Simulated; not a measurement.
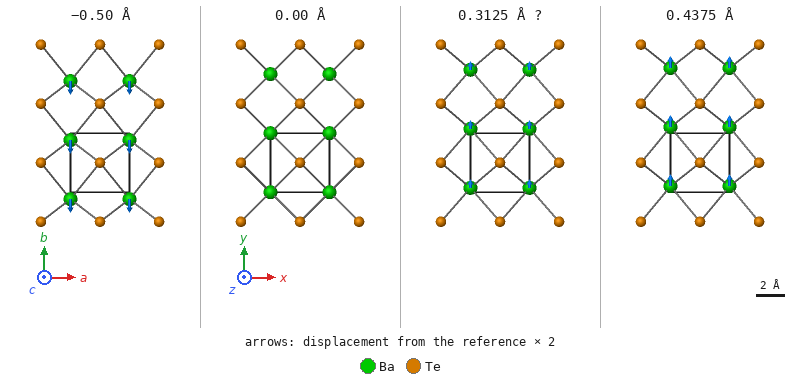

Energy scan for crystalline BaTe (Pm-3m), in which the whole Ba sublattice is shifted rigidly, along Cartesian [0 1 0], all else fixed. Style: ball-and-stick. Shown: the cell of the calculation, repeated 1 × 2 × 2 with one cell outlined, along the c axis. Blue arrows: displacements from the reference.

Level of theory: DFT PBE, scalar-relativistic, plane waves, PAW. Set-up: plane-wave cutoff 420 eV; k-point mesh 6 × 6 × 6; occupations gaussian; smearing width 0.05 eV; no spin polarisation. Energies (free energies at the smearing named) are counted from the cell as listed in its source, which wasn't relaxed.

```csv
displacement (Å),ΔE (meV/cell)
−0.5000,127.5
−0.2500,28.0
0.0000,0.0
0.0625,1.6
0.1250,6.6
0.1875,15.3
0.3125,?
0.3750,67.2
0.4375,94.5
```

Question: Fill in the missing row.

Answer: A straight line between the two neighbours gives 49.9 meV/cell. A cubic through the four nearest rows (0.1250, 0.1875, 0.3750, 0.4375) gives, with Lagrange weights, (−0.2000)(6.6) + (0.5000)(15.3) + (1.0000)(67.2) + (−0.3000)(94.5) = 45.2 meV/cell. The calculation gives 45.1 meV/cell, so the cubic is 0.1 meV/cell too high and the straight line 4.8 meV/cell too high, as the curve bends upwards here.

The whole profile:

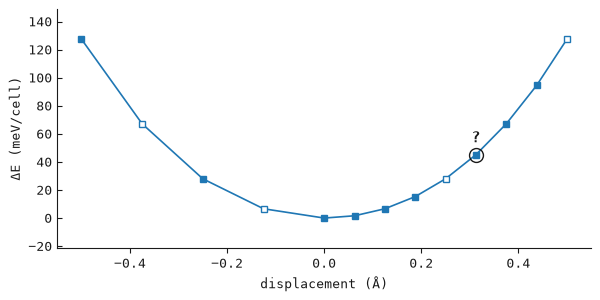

Run times: 9 of the runs behind this (PBE single point; inputs of 2 atoms) needed 1.6 to 6.9 s of wall time each (median 4.4 s), on one thread (processor not recorded). The program was a development build.
